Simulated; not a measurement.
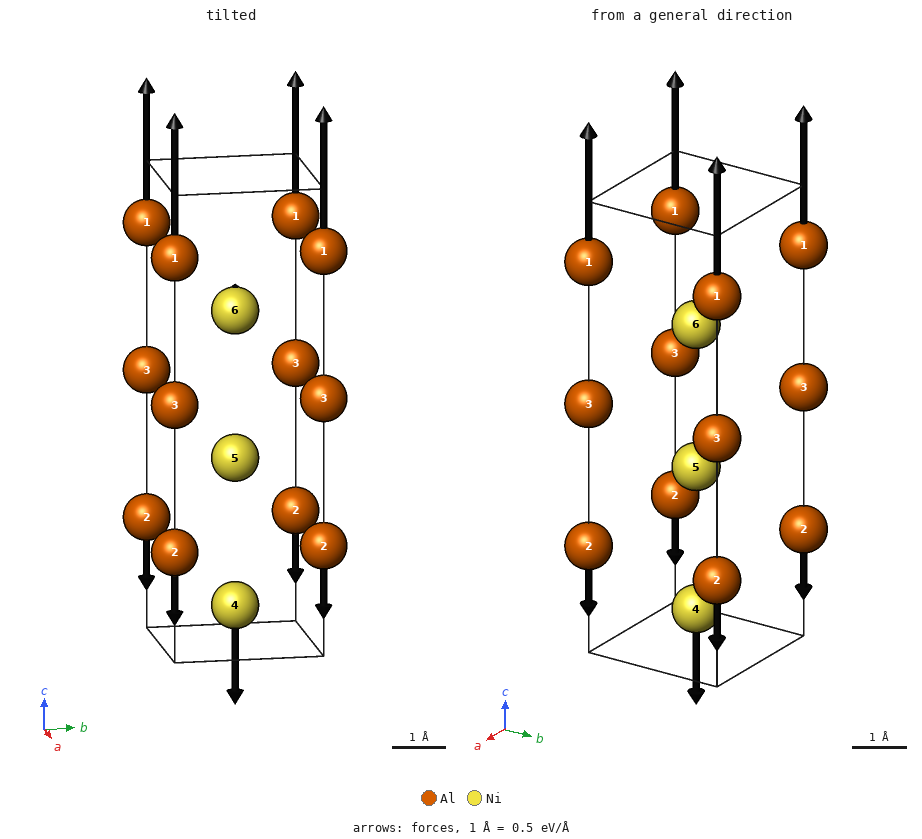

Drawn in the spheres-only manner and seen slightly off an axis and from a general direction. The frame is the simulation cell; atoms at its boundary are shown with their periodic copies. The arrows are the computed forces on the atoms.

System: AlNi. Computational set-up: unnamed code, DFT PBE, scalar-relativistic, plane waves, PAW, an energy cutoff of 420 eV, a 20×20×7 k-point grid, Gaussian smearing of 0.15 eV, no spin polarisation (a spin-restricted run, not always the ground state).

Is this an equilibrium geometry?

Answer. No. The atoms still feel forces of up to about 1.2 eV/Å, far above a usual threshold of 0.01 to 0.03 eV/Å.

Which atom feels the largest force?

Answer. Al1, about 1.2 eV/Å.

The structure comes from a structure as deposited in the Crystallography Open Database. The cell was then strained or its atoms displaced on purpose. The program was used for an electronic-structure calculation on it.

A run of the PBE single point behind this (6 atoms in its input) took 42 s (wall time) on 2 threads of Arm Neoverse V2, with a peak memory of 0.73 GiB. The host was shared, so the time is rough. The program was a development build.
